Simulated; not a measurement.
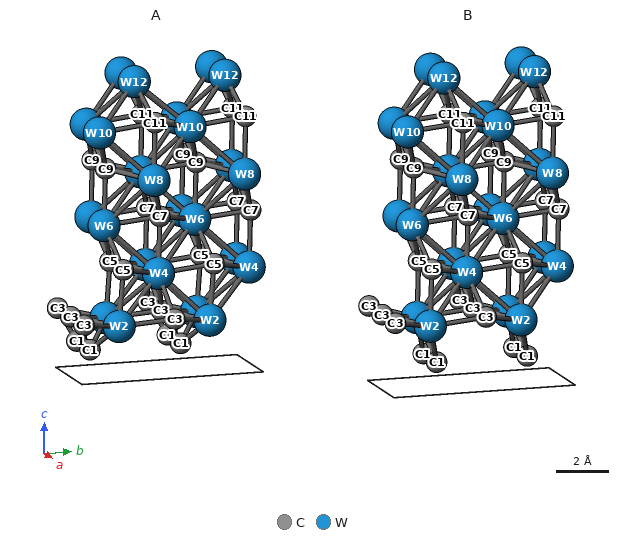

Two geometries of a slab of composition WC (cut from the P-6m2 phase), drawn at one scale. One is the start of a relaxation, the other its converged end. Style: ball-and-stick. Shown: the 2 × 2 repeat of the cell, outlined in the plane, without the vacuum, slightly off an axis.

All numbers below come from DFT PBE, scalar-relativistic, plane waves, PAW. Set-up: plane-wave cutoff 420 eV; k-point mesh 13 × 9 × 1; occupations gaussian; smearing width 0.1 eV; no spin polarisation; dipole correction; atoms relaxed in a fixed cell; force threshold 0.02 eV/Å; at most 60 steps.

Which of the two is the end point?

Structure A is the relaxed one. Case: (1 0 1) slab, atoms relaxed. The slab is the (1 0 1) face of WC. C1 moves most relative to the layer's centre: 1.45 Å at 69° to the normal (+c side). Largest moves by element: C 1.45 Å, W 0.17 Å. The cell doesn't change. Among the contacts that change: C1–C3 2.847 → 1.497 Å, C1–W2 2.207 → 2.005 Å, W2–W4 2.847 → 2.738 Å, W10–W12 2.922 → 2.822 Å. New near contacts form, among them: C1–C3 (2.85 → 1.50 Å). Bond angles that change, for instance: W2–C1–W2 82.9° → 93.5°, W2–C3–W4 135.1° → 130.0°, W12–C11–W12 82.9° → 86.9°. After 15 accepted moves (16 points after the start) the energy has fallen by 2.153 eV per cell of the calculation. The largest force component goes from 3.5 to 0.019 eV/Å. 1 step only repeated the SCF at the same geometry. The run may lie on a higher electronic state than the lowest, so the end point isn't shown to be the ground-state structure. The run took 35 min on 1 thread of Intel(R) Xeon(R) Platinum 8488C (Sapphire Rapids), with other jobs on the host, peak memory 1.1 GiB.
